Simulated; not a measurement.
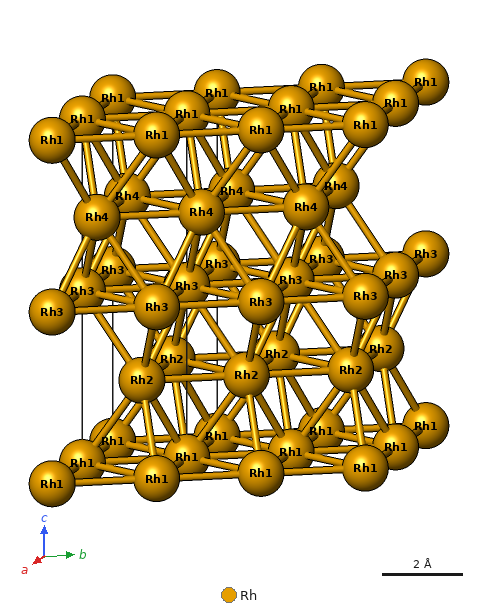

The starting point is a symmetric starting cell of Rh. Style: ball-and-stick. Shown: the cell of the calculation, repeated 2 × 3 × 1 with one cell outlined, slightly off an axis.

Theory: DFT PBE, scalar-relativistic, plane waves, PAW. (plane-wave cutoff 420 eV; k-point mesh 18 × 18 × 6; occupations gaussian; smearing width 0.1 eV; no spin polarisation)

The variant: The cell is strained by +8.1 % along c and −0.9 % across it (volume +6.2 %), the atoms keeping their fractional coordinates. No relaxation follows. The starting cell wasn't computed here and needn't be at equilibrium, so pressure and forces aren't due to the change alone.

Predict the response.

Answer. The pressure is −7.1 GPa (not all of it need come from the change, since the unchanged cell can be under pressure at this level too). The principal stresses (compression positive) are −23.6 GPa along c and 1.1 GPa across it. All forces vanish by symmetry. Some distances before and after: Rh–Rh 2.692 → 2.668 to 2.834 Å. The space group stays P6_3/mmc (No. 194).

Drawn alike, the variant:

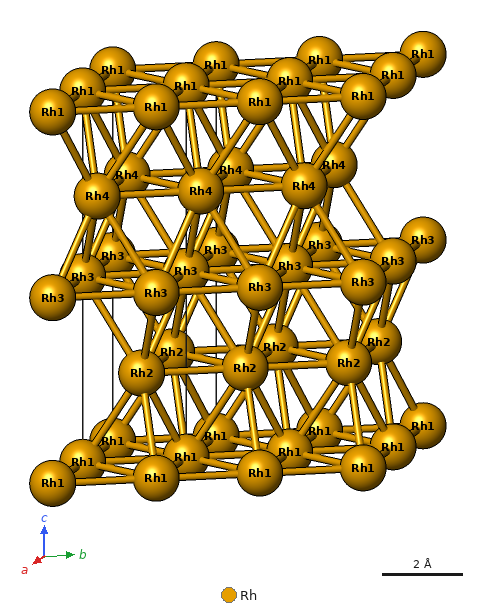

The PBE single point behind this (4 atoms in its input) took 20 s (wall time) on one thread (processor not recorded). The command was `dft run input.yaml --threads 1 --pin off --max-ram 1331MiB --backend cpu --events-out ev --progress --plain --runs-dir out`. The program was a development build.
